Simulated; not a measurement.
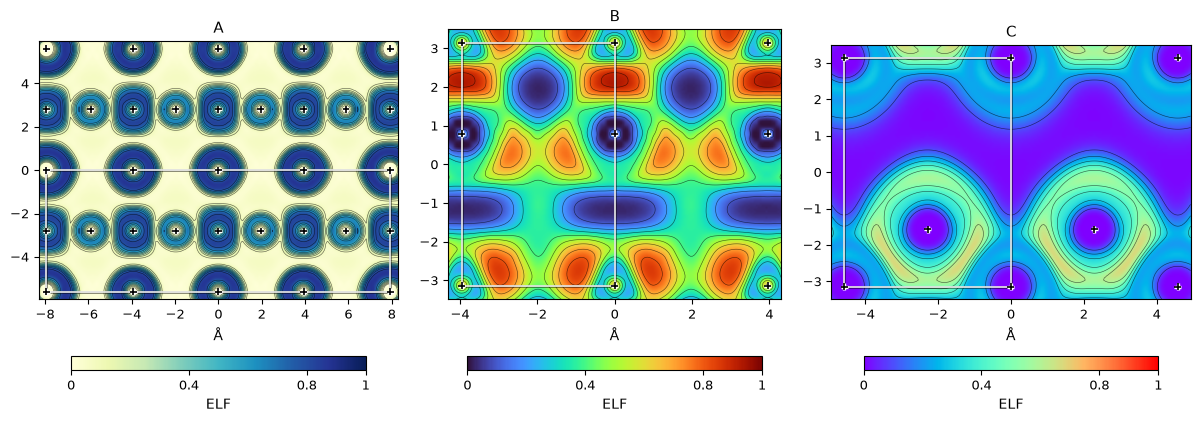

The electron localisation function of 3 systems, each on a plane through atoms (crosses mark nuclei in the plane).

Level of theory: DFT r2SCAN, scalar-relativistic, plane waves, PAW.

System 1: SiGe, the (100) plane of the conventional cell. Space group P6₃mc; a cell that goes back to a database of computed crystals (as listed there, or changed since), not necessarily the ambient phase; not relaxed (largest force 0.5 eV/Å).

```xyz
4
Lattice="3.9579 0.0000 0.0000 -1.9789 3.4276 0.0000 0.0000 0.0000 6.2804" Properties=species:S:1:pos:R:3 pbc="T T T"
Si    1.9790    1.1425    5.4920
Si    0.0000    2.2851    2.3518
Ge    1.9790    1.1425    3.1435
Ge    0.0000    2.2851    0.0033
```

System 2: InSb, the (010) plane of the conventional cell. Space group I-4m2; changed on purpose from its base cell (strain +0.000 along x and y, -0.030 along z, atoms carried along); computed pressure about 3 GPa in this cell.

```cif
data_structure
_symmetry_space_group_name_H-M 'P 1'
_symmetry_Int_Tables_number 1
_cell_length_a 4.5808
_cell_length_b 4.5808
_cell_length_c 6.2839
_cell_angle_alpha 90.000
_cell_angle_beta 90.000
_cell_angle_gamma 90.000
_cell_volume 131.86
loop_
_atom_site_label
_atom_site_type_symbol
_atom_site_fract_x
_atom_site_fract_y
_atom_site_fract_z
_atom_site_occupancy
In1 In 0.00000 0.00000 0.00000 1
In2 In 0.50000 0.50000 0.50000 1
Sb1 Sb 0.50000 0.00000 0.25000 1
Sb2 Sb 0.00000 0.50000 0.75000 1
```

System 3: BaSr$_{3}$Ti$_{4}$O$_{12}$, the (11̄0) plane of the conventional cell. Space group P4/mmm; a cell that goes back to a database of computed crystals (as listed there, or changed since), not necessarily the ambient phase; computed pressure about −5 GPa in this cell; computed without spin polarisation.

```yaml
crystal:
  lattice:
    - [3.96835, 0.00000, 0.00000]
    - [0.00000, 3.96835, 0.00000]
    - [0.00000, 0.00000, 15.87641]
  atoms:
    - { symbol: Ba, position: [0.00000, 0.00000, 0.00000] }
    - { symbol: Sr, position: [0.00000, 0.00000, 0.25231] }
    - { symbol: Sr, position: [0.00000, 0.00000, 0.50000] }
    - { symbol: Sr, position: [0.00000, 0.00000, 0.74769] }
    - { symbol: Ti, position: [0.50000, 0.50000, 0.12903] }
    - { symbol: Ti, position: [0.50000, 0.50000, 0.37625] }
    - { symbol: Ti, position: [0.50000, 0.50000, 0.62375] }
    - { symbol: Ti, position: [0.50000, 0.50000, 0.87097] }
    - { symbol: O, position: [0.00000, 0.50000, 0.13049] }
    - { symbol: O, position: [0.00000, 0.50000, 0.37627] }
    - { symbol: O, position: [0.00000, 0.50000, 0.62373] }
    - { symbol: O, position: [0.00000, 0.50000, 0.86951] }
    - { symbol: O, position: [0.50000, 0.50000, 0.00000] }
    - { symbol: O, position: [0.50000, 0.50000, 0.25230] }
    - { symbol: O, position: [0.50000, 0.50000, 0.50000] }
    - { symbol: O, position: [0.50000, 0.50000, 0.74770] }
    - { symbol: O, position: [0.50000, 0.00000, 0.13049] }
    - { symbol: O, position: [0.50000, 0.00000, 0.37627] }
    - { symbol: O, position: [0.50000, 0.00000, 0.62373] }
    - { symbol: O, position: [0.50000, 0.00000, 0.86951] }
```

Question: Which map belongs to which system?

Answer: Panel A is system 3, BaSr$_{3}$Ti$_{4}$O$_{12}$: the plane holds Ba, Sr, Ti and O. Ti–O (1.96 Å): the ELF peaks at about 0.85 in the valence shell of O, 0.6 Å from its nucleus, and is about 0.20 at the midpoint (no localised pair shows between them). Panel B is system 1, SiGe: the plane holds Si and Ge. Si–Ge (2.35 Å): the ELF peaks at about 0.95 between the atoms (localised, covalent bonding). Panel C is system 2, InSb: the plane holds In and Sb. In–Sb (2.78 Å): the ELF peaks at about 0.65 between the atoms.

Wall-clock times: r2SCAN single point (2 runs, 2 to 4 atoms), 41 to 55 s each on one thread; r2SCAN relaxation (20 atoms), 5.5 min on 4 threads. They ran on Arm Neoverse V1 or Intel Xeon at 2.5 GHz (Skylake/Cascade Lake). Launch command of the longest: `dft run input.yaml --threads 4 --pin off --max-ram 10240MiB --backend cpu --events-out ev --progress --plain --runs-dir out`. This isn't a like-for-like benchmark. The hosts were shared, so the times are rough. The program was a development build.
